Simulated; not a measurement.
Run report: AlP, single-point calculation

The run: single-point calculation of AlP (P6₃mc, 48 atoms in the cell). Method and program: DFT, PBE, plane waves, PAW, no spin polarisation.

The structure derives from a Materials Project entry.

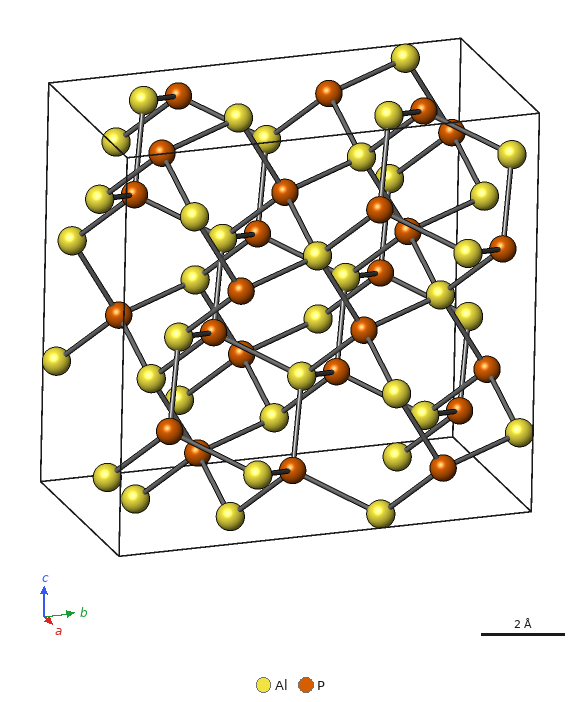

**Figure 1.** The structure (ball-and-stick view of the cell of the calculation, seen slightly off an axis). An atom can appear more than once, as a periodic image. Near neighbours in the periodic cell (some may lie outside the picture): Al has 4 P at 2.38 to 2.39 Å; P has 4 Al at 2.38 to 2.39 Å.

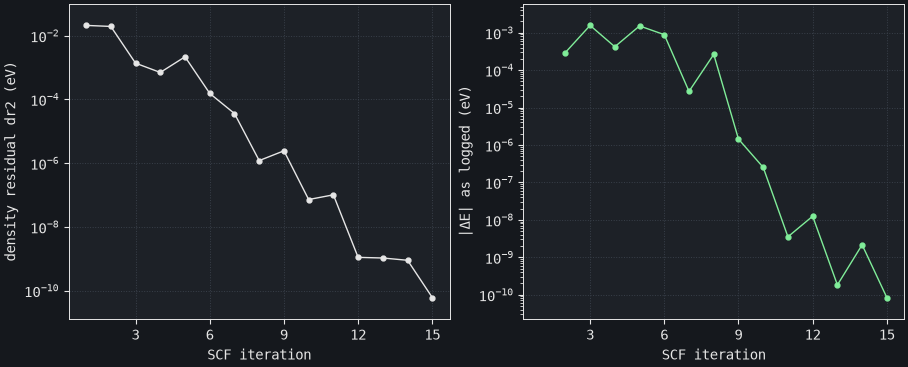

**Figure 2.** Convergence of the self-consistent field: density residual dr2 and size of the energy change against the SCF iteration. The residual falls unevenly and jumps up by a factor of two or more 2 times on the way down.

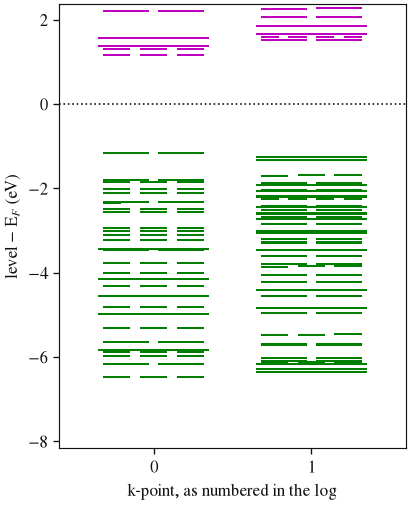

**Figure 3.** Kohn–Sham levels near the Fermi level (dotted) at the few k-points that the log prints; levels within 0.02 eV of each other stand side by side. Among these points the highest filled and lowest empty levels are 2.33 eV apart, which is the gap on the mesh.

These pictures come from the run below.

## Input file
```yaml
crystal:
  lattice:
    - [-3.8876224258, 6.7335595621, 6.38084243]
    - [-3.8876224257, -6.7335595621, 6.38084243]
    - [7.7752448516, 1.0e-10, 6.38084243]
  atoms:
    - { symbol: Al, position: [0.3333489463, 0.500015613, 0.1666822796] }
    - { symbol: Al, position: [0.6666822796, 0.3333489463, 1.5613e-05] }
    - { symbol: Al, position: [1.5613e-05, 0.6666822796, 0.3333489463] }
    - { symbol: Al, position: [0.1666822796, 0.3333489463, 0.500015613] }
    - { symbol: Al, position: [0.500015613, 0.6666822796, 0.8333489463] }
    - { symbol: Al, position: [0.1666822796, 0.8333489463, 1.5613e-05] }
    - { symbol: Al, position: [0.500015613, 0.1666822796, 0.3333489463] }
    - { symbol: Al, position: [0.8333489463, 0.500015613, 0.6666822796] }
    - { symbol: Al, position: [0.8333489463, 1.5613e-05, 0.1666822796] }
    - { symbol: Al, position: [0.3333489463, 1.5613e-05, 0.6666822796] }
    - { symbol: Al, position: [0.6666822796, 0.8333489463, 0.500015613] }
    - { symbol: Al, position: [1.5613e-05, 0.1666822796, 0.8333489463] }
    - { symbol: Al, position: [0.3333489463, 0.6666822796, 0.500015613] }
    - { symbol: Al, position: [0.6666822796, 0.500015613, 0.3333489463] }
    - { symbol: Al, position: [1.5613e-05, 0.8333489463, 0.6666822796] }
    - { symbol: Al, position: [0.1666822796, 0.500015613, 0.8333489463] }
    - { symbol: Al, position: [0.500015613, 0.8333489463, 0.1666822796] }
    - { symbol: Al, position: [0.1666822796, 1.5613e-05, 0.3333489463] }
    - { symbol: Al, position: [0.500015613, 0.3333489463, 0.6666822796] }
    - { symbol: Al, position: [0.8333489463, 0.6666822796, 1.5613e-05] }
    - { symbol: Al, position: [0.8333489463, 0.1666822796, 0.500015613] }
    - { symbol: Al, position: [0.3333489463, 0.1666822796, 1.5613e-05] }
    - { symbol: Al, position: [0.6666822796, 1.5613e-05, 0.8333489463] }
    - { symbol: Al, position: [1.5613e-05, 0.3333489463, 0.1666822796] }
    - { symbol: P, position: [0.4583177204, 0.624984387, 0.2916510537] }
    - { symbol: P, position: [0.7916510537, 0.4583177204, 0.124984387] }
    - { symbol: P, position: [0.124984387, 0.7916510537, 0.4583177204] }
    - { symbol: P, position: [0.2916510537, 0.4583177204, 0.624984387] }
    - { symbol: P, position: [0.624984387, 0.7916510537, 0.9583177204] }
    - { symbol: P, position: [0.2916510537, 0.9583177204, 0.124984387] }
    - { symbol: P, position: [0.624984387, 0.2916510537, 0.4583177204] }
    - { symbol: P, position: [0.9583177204, 0.624984387, 0.7916510537] }
    - { symbol: P, position: [0.9583177204, 0.124984387, 0.2916510537] }
    - { symbol: P, position: [0.4583177204, 0.124984387, 0.7916510537] }
    - { symbol: P, position: [0.7916510537, 0.9583177204, 0.624984387] }
    - { symbol: P, position: [0.124984387, 0.2916510537, 0.9583177204] }
    - { symbol: P, position: [0.4583177204, 0.7916510537, 0.624984387] }
    - { symbol: P, position: [0.7916510537, 0.624984387, 0.4583177204] }
    - { symbol: P, position: [0.124984387, 0.9583177204, 0.7916510537] }
    - { symbol: P, position: [0.2916510537, 0.624984387, 0.9583177204] }
    - { symbol: P, position: [0.624984387, 0.9583177204, 0.2916510537] }
    - { symbol: P, position: [0.2916510537, 0.124984387, 0.4583177204] }
    - { symbol: P, position: [0.624984387, 0.4583177204, 0.7916510537] }
    - { symbol: P, position: [0.9583177204, 0.7916510537, 0.124984387] }
    - { symbol: P, position: [0.9583177204, 0.2916510537, 0.624984387] }
    - { symbol: P, position: [0.4583177204, 0.2916510537, 0.124984387] }
    - { symbol: P, position: [0.7916510537, 0.124984387, 0.9583177204] }
    - { symbol: P, position: [0.124984387, 0.4583177204, 0.2916510537] }
basis:
  xc_grid: 2
kpoints:
  mp_grid: { grid: [2, 2, 2], shift: [0.5, 0.5, 0.5] }
hamiltonian:
  xc: pbe
scf:
  occupations: { method: gaussian, width: 0.01 }
  mixing: { algorithm: anderson, beta: 0.05, ndim: 8 }
output:
  forces: true
  eigenvalues: true
  stress: true
accuracy: high
```

Command:
```bash
dft run input.yaml --threads 4 --pin off --max-ram 10240MiB --backend cpu --events-out ev --progress --plain --runs-dir out
```

## The program's output
```
Engine: dft, x86_64-unknown-linux-gnu
Pseudopotentials: kind: paw
Pseudopotential: Al, paw, valence charge 3, recommended cutoff 420 eV (normal), Al.paw
Pseudopotential: P, paw, valence charge 5, recommended cutoff 420 eV (normal), P.paw
Functional definition: PBE
  parameter kappa = 0.804
  parameter beta = 0.06672455060314922
  exchange = pbe_x(kappa = kappa, mu = beta*pi^2/3)
  correlation = pbe_c(beta = beta)
Crystal: 48 atoms, lattice volume = 1002.208 Å³
Basis set: ecut = 420 eV, 19545 PW (Γ), exchange–correlation on 160×160×160 points (8 copies of the dense FFT grid, shifted against one another)
Bands: 144, of which v1, the nominal top of the filled ones, is band 96 counted from 1 (95 counted from 0)
Symmetry: 72 space group operations
Space group: P63mc (ITA 186), of the structure as read, at distance tolerance 1.0e-4 Å
k-points: 2 of 8 (time reversal used)
Non-local potential: Al, projectors of the file, l = 0: 2, l = 1: 2, l = 2: 1
Non-local potential: P, projectors of the file, l = 0: 2, l = 1: 2, l = 2: 2
PAW form: soft (Blöchl's): semilocal exchange-correlation on the pseudo side does not see the compensation charge
PAW one-centre angular grid: Al, 110 points (default); XC on 64 Gauss nodes
PAW one-centre angular grid: P, 110 points (default); XC on 64 Gauss nodes
Initial density: superposition of atomic densities (neutral atoms: chi_scale 0, normalization atom), corrected by the library's trained network
Initial wavefunctions: pseudopotential atomic-orbital guess
Functional: x = pbe(κ = 0.804, μ = 0.2195149727645171), c = pbe(β = 0.06672455060314922)
SCF iter   1: F=—  HF=-31066.467392 eV  |F-HF|=—  |Δ(HF+E_count)|=         —  Δρ=1.15e-3  dr2=2.10e-2  ethr=1.77e-3  ⟨swp⟩=8.5  Hψ=1571  notcnv=0  defer=34
preconditioner: auto → Resta (q_TF=auto, 2.071 Å⁻¹)  ε∞=4.8  [insulator: Δε(μ)=2.318 eV  Ē_g=8.358 eV  σ=0.010 eV  W_gap=1.00  n_scr=154 (ndim 8)  ℏωp=16.3 eV  f_vac=0.000  D(μ)=0.00/eV (n_scr^D=0)  ε∞_Penn≈4.8]
SCF iter   2: F=—  HF=-31066.467095 eV  |F-HF|=—  |Δ(HF+E_count)|=   2.96e-4  Δρ=1.10e-3  dr2=1.95e-2  ethr=1.09e-5  ⟨swp⟩=2.5  Hψ=552  notcnv=0  defer=78  κ⁻¹=1.0e0(r=1)
SCF iter   3: F=—  HF=-31066.465526 eV  |F-HF|=—  |Δ(HF+E_count)|=   1.57e-3  Δρ=3.51e-4  dr2=1.37e-3  ethr=1.02e-5  ⟨swp⟩=2.5  Hψ=372  notcnv=0  defer=12  κ⁻¹=4.9e-4(r=2)
automatic band count: iteration 3 solves 111 bands in place of 144: the levels show a gap, and the empty bands left out lie too high to hold charge; the band table lists the bands solved (type scf.n_extra_bands for more)
SCF iter   4: F=—  HF=-31066.465948 eV  |F-HF|=—  |Δ(HF+E_count)|=   4.22e-4  Δρ=2.84e-4  dr2=7.01e-4  ethr=7.13e-7  ⟨swp⟩=2.0  Hψ=364  notcnv=0  defer=12  κ⁻¹=8.0e-6(r=3)
SCF iter   5: F=—  HF=-31066.467467 eV  |F-HF|=—  |Δ(HF+E_count)|=   1.52e-3  Δρ=3.67e-4  dr2=2.17e-3  ethr=3.65e-7  ⟨swp⟩=2.0  Hψ=420  notcnv=0  defer=12  κ⁻¹=2.6e-6(r=4)
SCF iter   6: F=—  HF=-31066.466578 eV  |F-HF|=—  |Δ(HF+E_count)|=   8.89e-4  Δρ=1.09e-4  dr2=1.54e-4  ethr=3.65e-7  ⟨swp⟩=2.0  Hψ=402  notcnv=0  defer=12  κ⁻¹=5.0e-7(r=5)
SCF iter   7: F=—  HF=-31066.466551 eV  |F-HF|=—  |Δ(HF+E_count)|=   2.71e-5  Δρ=5.40e-5  dr2=3.60e-5  ethr=8.03e-8  ⟨swp⟩=3.0  Hψ=431  notcnv=0  defer=12  κ⁻¹=2.9e-7(r=6)
SCF iter   8: F=—  HF=-31066.466815 eV  |F-HF|=—  |Δ(HF+E_count)|=   2.64e-4  Δρ=1.02e-5  dr2=1.20e-6  ethr=1.88e-8  ⟨swp⟩=2.0  Hψ=402  notcnv=0  defer=12  κ⁻¹=9.7e-9(r=7)
SCF iter   9: F=—  HF=-31066.466816 eV  |F-HF|=—  |Δ(HF+E_count)|=   1.44e-6  Δρ=1.23e-5  dr2=2.43e-6  ethr=6.26e-10  ⟨swp⟩=2.0  Hψ=402  notcnv=0  defer=12  κ⁻¹=1.5e-8(r=7)
iter 10 met the thresholds in force, and the SCF goes on for the forces or the stress (scf.convergence.dr2_threshold)
SCF iter  10: F=-31066.466816 eV  HF=-31066.466816 eV  |F-HF|=2.45e-8  |Δ(HF+E_count)|=   2.52e-7  Δρ=2.76e-6  dr2=7.18e-8  ethr=5.21e-11  ⟨swp⟩=12.0  Hψ=1200  notcnv=0  κ⁻¹=1.0e-8(r=7)
SCF iter  11: F=—  HF=-31066.466816 eV  |F-HF|=—  |Δ(HF+E_count)|=   3.52e-9  Δρ=2.71e-6  dr2=1.01e-7  ethr=3.74e-11  ⟨swp⟩=2.0  Hψ=402  notcnv=0  κ⁻¹=7.5e-9(r=7)
SCF iter  12: F=—  HF=-31066.466816 eV  |F-HF|=—  |Δ(HF+E_count)|=   1.25e-8  Δρ=4.13e-7  dr2=1.10e-9  ethr=3.74e-11  ⟨swp⟩=2.0  Hψ=402  notcnv=0  κ⁻¹=4.4e-9(r=7)
SCF iter  13: F=—  HF=-31066.466816 eV  |F-HF|=—  |Δ(HF+E_count)|=  1.82e-10  Δρ=4.13e-7  dr2=1.05e-9  ethr=1.00e-12  ⟨swp⟩=4.5  Hψ=722  notcnv=0  κ⁻¹=8.6e-10(r=7)
SCF iter  14: F=—  HF=-31066.466816 eV  |F-HF|=—  |Δ(HF+E_count)|=   2.15e-9  Δρ=2.79e-7  dr2=8.90e-10  ethr=1.00e-12  ⟨swp⟩=2.0  Hψ=316  notcnv=0  κ⁻¹=7.1e-9(r=7)
SCF iter  15: F=-31066.466816 eV  HF=-31066.466816 eV  |F-HF|=3.27e-11  |Δ(HF+E_count)|=  8.37e-11  Δρ=9.47e-8  dr2=6.02e-11  ethr=1.00e-12  ⟨swp⟩=3.5  Hψ=868  notcnv=0
SCF 1 converged in 15 iterations: F = -31066.466816 eV  dr2 = 6.02e-11
  greatest PAW one-centre occupation: 0.780 electrons in one spin orbital (limit 2), on the P atom at site 35 (counted from 0), in its partial waves of l = 0
SCF converged after 15 iterations
Stability not checked: this state was not tested for a lower state beside it, because the mixer in use, unlike msr1, does not test its closes by its own steps (another_mixer; see scf.mixing.algorithm and scf.lower_state_search)
Free energy (F): -31066.466816 eV
Harris-Foulkes:  -31066.466816 eV  (|F-HF|=3.27e-11)
Internal energy: -31066.466816 eV  (E = F + TS)
E sigma→0 (E₀):  -31066.466816 eV
Fermi energy:    5.904751 eV
--- Per-component energies (eV) ---
  E_band       = 80.700279
  E_kinetic    = 2235.485995
  E_local      = -2033.234810  (includes V_loc(G=0)·N_el)
  E_nonlocal   = 1066.180005
  E_hartree    = 618.342453
  E_xc         = -2430.610363
  E_vxc        = -2153.287263  (∫ρ·V_xc dr)
  E_paw        = -24883.946561  (= ΣΔE_a)
  E_vpaw       = -271.128648  (= ΣTr[D̂ρ^β])
  E_aug_tail   = 0.000022  (compensation charges beyond the density's cutoff)
  E_ewald      = -5638.683557
  E_smearing   = -0.000000  (= −TS)
  E_closure    = 0.000000  (closes the sum)
  Σ components = -31066.466816   (vs F -31066.466816, Δ=0.00e0)
--- Forces (eV/Å), atoms counted from 1 ---
  atom   1  Al    -0.00000000    -0.00000000    -0.00035548
  atom   2  Al    -0.00000000    -0.00000000    -0.00035548
  atom   3  Al    -0.00000000    -0.00000000    -0.00035548
  atom   4  Al    -0.00000000    -0.00000000    -0.00035548
  atom   5  Al    -0.00000000    -0.00000000    -0.00035548
  atom   6  Al    -0.00000000    -0.00000000    -0.00035548
  atom   7  Al    -0.00000000    -0.00000000    -0.00035548
  atom   8  Al    -0.00000000    -0.00000000    -0.00035548
  atom   9  Al    -0.00000000    -0.00000000    -0.00035548
  atom  10  Al    -0.00000000    -0.00000000    -0.00035548
  atom  11  Al    -0.00000000    -0.00000000    -0.00035548
  atom  12  Al    -0.00000000    -0.00000000    -0.00035548
  atom  13  Al    -0.00000000    -0.00000000    -0.00035548
  atom  14  Al    -0.00000000    -0.00000000    -0.00035548
  atom  15  Al    -0.00000000    -0.00000000    -0.00035548
  atom  16  Al    -0.00000000    -0.00000000    -0.00035548
  atom  17  Al    -0.00000000    -0.00000000    -0.00035548
  atom  18  Al    -0.00000000    -0.00000000    -0.00035548
  atom  19  Al    -0.00000000    -0.00000000    -0.00035548
  atom  20  Al    -0.00000000    -0.00000000    -0.00035548
  atom  21  Al    -0.00000000    -0.00000000    -0.00035548
  atom  22  Al    -0.00000000    -0.00000000    -0.00035548
  atom  23  Al    -0.00000000    -0.00000000    -0.00035548
  atom  24  Al    -0.00000000    -0.00000000    -0.00035548
  atom  25  P      0.00000000     0.00000000     0.00035511
  atom  26  P      0.00000000     0.00000000     0.00035511
  atom  27  P      0.00000000     0.00000000     0.00035511
  atom  28  P      0.00000000     0.00000000     0.00035511
  atom  29  P      0.00000000     0.00000000     0.00035511
  atom  30  P      0.00000000     0.00000000     0.00035511
  atom  31  P      0.00000000     0.00000000     0.00035511
  atom  32  P      0.00000000     0.00000000     0.00035511
  atom  33  P      0.00000000     0.00000000     0.00035511
  atom  34  P      0.00000000     0.00000000     0.00035511
  atom  35  P      0.00000000     0.00000000     0.00035511
  atom  36  P      0.00000000     0.00000000     0.00035511
  atom  37  P      0.00000000     0.00000000     0.00035511
  atom  38  P      0.00000000     0.00000000     0.00035511
  atom  39  P      0.00000000     0.00000000     0.00035511
  atom  40  P      0.00000000     0.00000000     0.00035511
  atom  41  P      0.00000000     0.00000000     0.00035511
  atom  42  P      0.00000000     0.00000000     0.00035511
  atom  43  P      0.00000000     0.00000000     0.00035511
  atom  44  P      0.00000000     0.00000000     0.00035511
  atom  45  P      0.00000000     0.00000000     0.00035511
  atom  46  P      0.00000000     0.00000000     0.00035511
  atom  47  P      0.00000000     0.00000000     0.00035511
  atom  48  P      0.00000000     0.00000000     0.00035511
  max |Σ_I F_I| component: 9.05e-6 eV/Å
--- Stress (GPa, compression-positive) ---
        0.011424      -0.000000       0.000000
       -0.000000       0.011424       0.000000
        0.000000       0.000000       0.049679
  P = ⅓ Tr σ = 0.0242 GPa (0.242 kbar)
--- Band table (eV) ---
  k-point 0: bands = ["-6.3984", "-5.7988", "-5.7988", "-5.7988", "-5.4128", "-5.4128", "-5.4128", "-5.2997", "-5.0771", "-5.0771", "-5.0771", "-4.8954", "-4.8954", "-4.8954", "-4.4932", "-4.4932", "-4.4932", "-4.4840", "-4.4840", "-4.4419", "-4.4419", "-4.4091", "-4.4091", "-4.4091", "-0.5728", "-0.5728", "-0.5728", "-0.2548", "-0.2548", "-0.0612", "-0.0612", "-0.0612", "0.0325", "0.0325", "0.0325", "0.0639", "0.2575", "0.2575", "0.5989", "0.5989", "0.5989", "0.9163", "1.0837", "1.0837", "1.0837", "1.3516", "1.5792", "1.5792", "1.5792", "1.7435", "1.8940", "1.8940", "1.8940", "2.1309", "2.1309", "2.1309", "2.4517", "2.4517", "2.4760", "2.6813", "2.6813", "2.6813", "2.7877", "2.7877", "2.7877", "2.9055", "2.9055", "2.9055", "2.9577", "2.9577", "2.9577", "3.3418", "3.3418", "3.3418", "3.4056", "3.4056", "3.4056", "3.5674", "3.5751", "3.5751", "3.5751", "3.5911", "3.5911", "3.8022", "3.8022", "3.8022", "3.8951", "3.8951", "3.8951", "4.0676", "4.0676", "4.0676", "4.1003", "4.1003", "4.7386", "4.7386", "7.0709", "7.0709", "7.0709", "7.2149", "7.2149", "7.2149", "7.2744", "7.4624", "8.1210", "8.1210", "8.3114", "8.3114", "8.3114", "8.6390", "8.6390"]
  k-point 1: bands = ["-6.3499", "-5.9252", "-5.8379", "-5.8379", "-5.5455", "-5.3400", "-5.3400", "-5.0124", "-5.0124", "-4.9592", "-4.9592", "-4.8526", "-4.8526", "-4.8448", "-4.8354", "-4.7431", "-4.7431", "-4.6295", "-4.4878", "-4.3817", "-4.3817", "-4.3234", "-4.3234", "-4.3225", "-0.4415", "-0.3761", "-0.2649", "-0.2327", "-0.2130", "-0.2130", "-0.1855", "-0.1855", "-0.1172", "-0.1172", "0.1989", "0.1989", "0.2231", "0.2231", "0.4359", "0.4359", "0.4410", "0.9591", "0.9591", "1.0760", "1.3545", "1.3545", "1.5016", "1.6773", "1.6773", "1.8387", "1.8387", "2.0476", "2.0626", "2.0626", "2.1046", "2.1064", "2.2933", "2.2933", "2.4352", "2.6150", "2.6150", "2.6444", "2.6444", "2.7042", "2.7042", "2.8553", "2.8922", "3.0547", "3.0547", "3.1687", "3.2265", "3.2265", "3.3006", "3.3262", "3.3933", "3.3933", "3.4574", "3.4833", "3.4833", "3.6410", "3.6410", "3.6420", "3.6420", "3.6923", "3.7287", "3.8428", "3.8765", "3.8765", "3.9773", "4.0274", "4.0274", "4.2050", "4.2234", "4.2234", "4.5731", "4.6412", "7.4246", "7.4246", "7.4870", "7.4870", "7.4980", "7.4980", "7.5781", "7.7574", "7.9624", "7.9624", "8.1697", "8.1781", "8.2675", "8.2675", "8.3247"]
```

## Key numbers

```tsv
quantity	value
outcome	converged
space group (tolerance 0.01 Å)	P6₃mc (186)
electrons treated	192
free energy	−31066.4668 eV
Fermi energy	5.905 eV
gap on the k-point mesh	2.33 eV
pressure	0.02 GPa
largest force (length of the vector)	under 0.001 eV/Å
hardware	4 threads of Intel Xeon (Granite Rapids), 32 GiB of memory available, shared host
wall time	7.8 s (CPU time 29 s)
peak memory	1.7 GiB
```

Settings chosen away from the usual ones: accuracy set to high; scf.mixing.algorithm set to anderson; scf.mixing.beta set to 0.05; scf.mixing.ndim set to 8; basis.ecutwfc removed.
